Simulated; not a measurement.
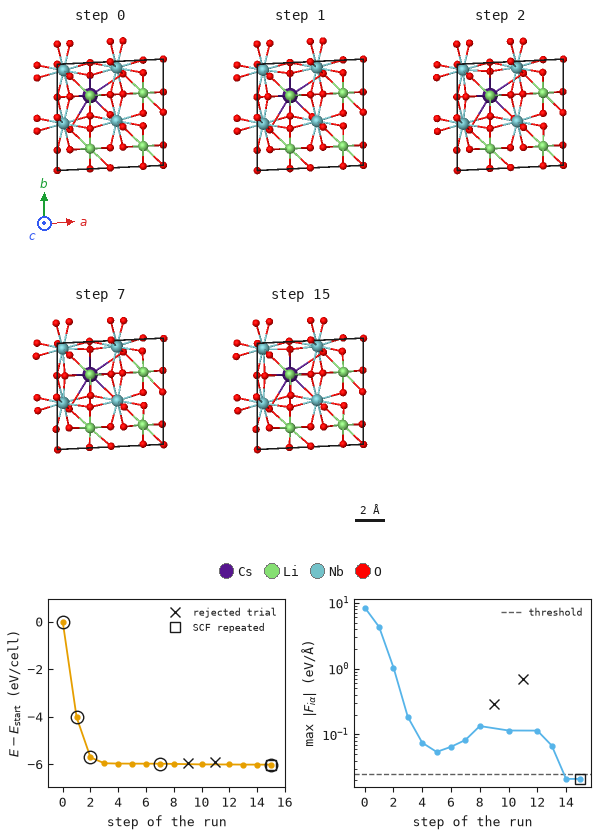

Frames of a relaxation of a defect cell of composition CsLi7Nb8O24, marked on the history of the run. Style: ball-and-stick. Shown: the cell of the calculation (origin shifted), along the c axis.

Case: Cs on a Li site (a), charge +0, atoms relaxed at the host's cell.

Level of theory: DFT PBE, scalar-relativistic, plane waves, PAW. Set-up: plane-wave cutoff 420 eV; k-point mesh 2 × 2 × 2; occupations gaussian; smearing width 0.01 eV; mesh shifted by (0.5, 0.5, 0.5); no spin polarisation; atoms relaxed in a fixed cell; force threshold 0.025 eV/Å; at most 45 steps.

Q: Describe the path.

A: After 12 accepted moves (15 points after the start) the energy has fallen by 6.012 eV per cell of the calculation. The largest force component goes from 8.5 to 0.021 eV/Å. The line search rejected the trial steps at points 9, 11 of the run, counted from 0. 1 step only repeated the SCF at the same geometry. The largest moves, 0.50 Å, are those of O atoms. By element the largest moves are O 0.50 Å, Nb 0.10 Å, Li 0.05 Å. Cs stays in place. The cell stays as it was. Near-neighbour distances that change, for instance: Cs–O 1.987 → 2.487 Å, Li–O 1.987 → 1.869 Å, Nb–O 1.996 → 2.101 Å, Nb–O 1.996 → 1.893 Å. Bond angles that change, for instance: Nb–O–Nb 143.5° → 170.7°, O–Nb–O 180.0° → 163.5°, Cs–O–Nb 108.2° → 94.6°. The run took 4 min on 4 threads of Arm Neoverse N1 (shared host), peak memory 1.1 GiB. From step 0 to 1: O atoms move most (0.20 Å), energy −4.023 eV per cell of the calculation. From step 1 to 2: O atoms move most (0.20 Å), energy −1.685 eV per cell of the calculation. From step 2 to 7: O atoms move most (0.10 Å), energy −0.266 eV per cell of the calculation. From step 7 to 15: Nb atoms move most (0.10 Å), energy −37.6 meV per cell of the calculation.

Limits of the set-up: the periodic images lie only 7.6 Å apart, so the values are limited by the cell's size.
